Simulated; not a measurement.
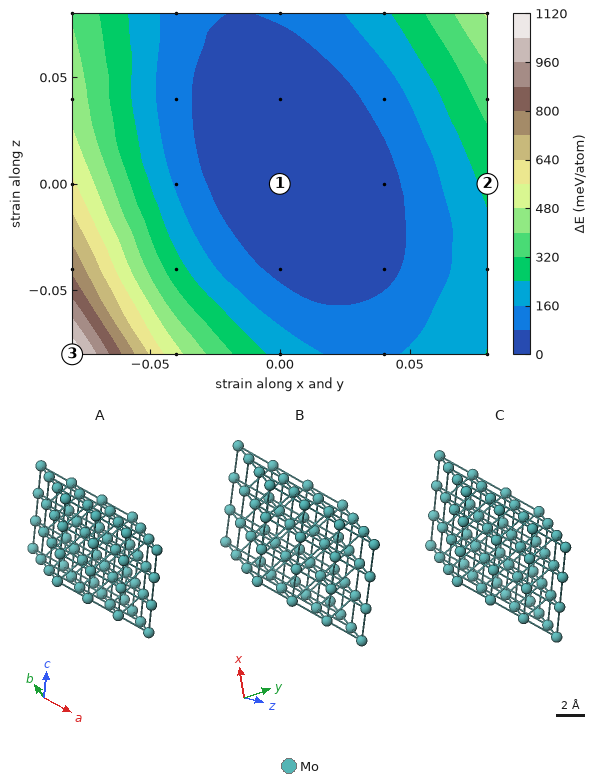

Crystalline Mo (Im-3m): the cell is strained equally along x and y and separately along z, with the atoms kept at their fractional coordinates. x, y and z are the Cartesian axes of the input. The map is interpolated between the computed points (dots). The frames are shuffled; each belongs to one numbered point. Style: ball-and-stick. Shown: the cell of the calculation, repeated 3 × 3 × 3 with one cell outlined, slightly off an axis.

Level of theory: DFT PBE, scalar-relativistic, plane waves, PAW. Set-up: plane-wave cutoff 420 eV; k-point mesh 22 × 22 × 22; occupations gaussian; smearing width 0.15 eV; no spin polarisation. Energies (free energies at the smearing named) are counted from the cell as listed in its source, which wasn't relaxed.

### Which frame belongs to which numbered point?

Point 1 is frame C, at (0.000, 0.000) and 0 meV/atom; 2 is frame B, at (0.080, 0.000) and 257 meV/atom; 3 is frame A, at (−0.080, −0.080) and 1106 meV/atom. In pairs of (strain along x and y; strain along z): the lowest computed point lies at (0.000, 0.000) (0 meV/atom), the highest at (−0.080, −0.080) (1106 meV/atom). The valley is tilted: raising the in-plane strain is made harder by raising the strain along z. Over the ranges scanned the energy rises more along the first axis, the in-plane strain. The pressure runs from −34.8 GPa at (0.080, 0.080) to 120.1 GPa at (−0.080, −0.080).

Run times: 25 of the runs behind this (PBE single point) took 1.7 to 12 s of wall time each (median 8.4 s), on one thread of AMD EPYC 9R45 (Zen 5) or Arm Neoverse V1. Launch command: `dft run input.yaml --threads 1 --pin off --max-ram 2560MiB --backend cpu --events-out ev --progress --plain --runs-dir out`. The hosts were shared with other jobs. The program was a development build.
